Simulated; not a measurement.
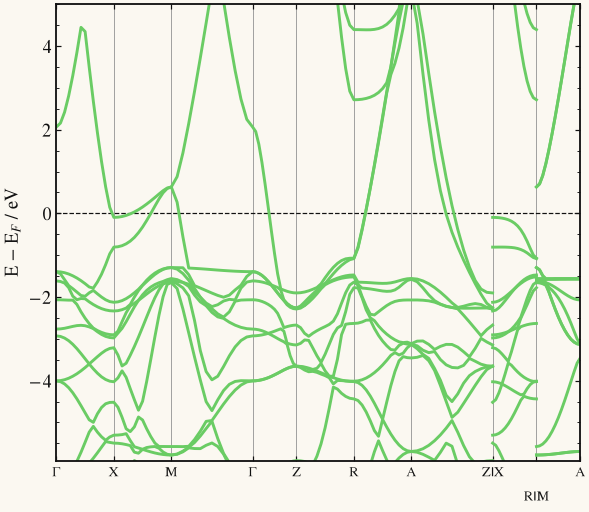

Band structure. Energies are counted from the Fermi level.

Question: Which system does the plot belong to?
A. AuCu, space group P4/mmm, 2 atoms in the cell (a = 2.811 Å, c = 3.685 Å (tetragonal axes)); PBEsol
B. zincblende HfN, space group F-43m, 2 atoms in the primitive cell (cubic a = 4.910 Å); PBEsol
C. BN, space group R3m, 2 atoms in the primitive cell (a = 2.502 Å, c = 10.119 Å (hexagonal axes)); r2SCAN

Answer: A. A metal: 2 bands cross the Fermi level along this path. A primitive tetragonal lattice: the path Γ–X–M–Γ–Z–R–A–Z|X–R|M–A runs through the special points of its Brillouin zone.

Level of theory: PBEsol, built-in PAW, no spin polarisation, no spin-orbit coupling, 9×9×7 k mesh, 420 eV cutoff, Fermi-Dirac smearing of 0.05 eV.

Spin-orbit coupling is left out, which matters for Au. The PAW data sets were made with another functional. The cell is at −4 GPa in this functional.

Timing: 3 timed runs behind this (inputs of 2 atoms) needed 2 to 41 s of wall time each, on 1 to 2 threads of Arm Neoverse V1 or Arm Neoverse V2. The hosts were shared with other jobs. The program was a development build.
